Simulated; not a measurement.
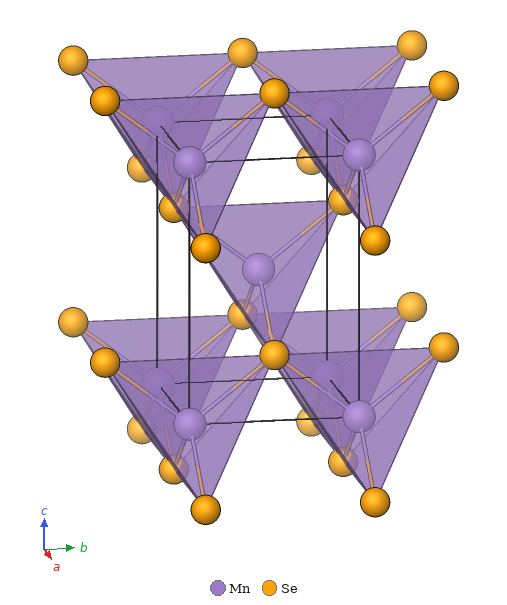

Polyhedral drawing of the structure, looking slightly off an axis. The frame is the conventional unit cell; atoms at its boundary are shown with their periodic copies. A few atoms beyond the faces are included. Cell: a = 3.910 Å, b = 3.910 Å, c = 6.111 Å, α = 90.00°, β = 90.00°, γ = 90.00°.

Its composition is MnSe. The atoms follow space group I-4m2 (No. 119); the Bravais lattice is body-centred tetragonal. One cell contains 2 Mn, 2 Se, 4 atoms in all. The polyhedra are MnSe4 tetrahedra; they share corners. The Mn atoms are each bonded to four Se in a tetrahedral arrangement at about 2.5 Å. The Se atoms are each bonded to four Mn in a tetrahedral arrangement at about 2.5 Å. The bonds build a three-dimensional framework.

The cell started as a structure as deposited in the Crystallography Open Database. The cell was then strained or its atoms displaced on purpose. A calculation with the program used it as input.

Time and hardware: the PBEsol single point behind this (2 atoms in its input) took 79 s of wall time on one thread of Arm Neoverse V1, with a peak memory of 0.7 GiB. The host was shared with other jobs. The program was a development build.
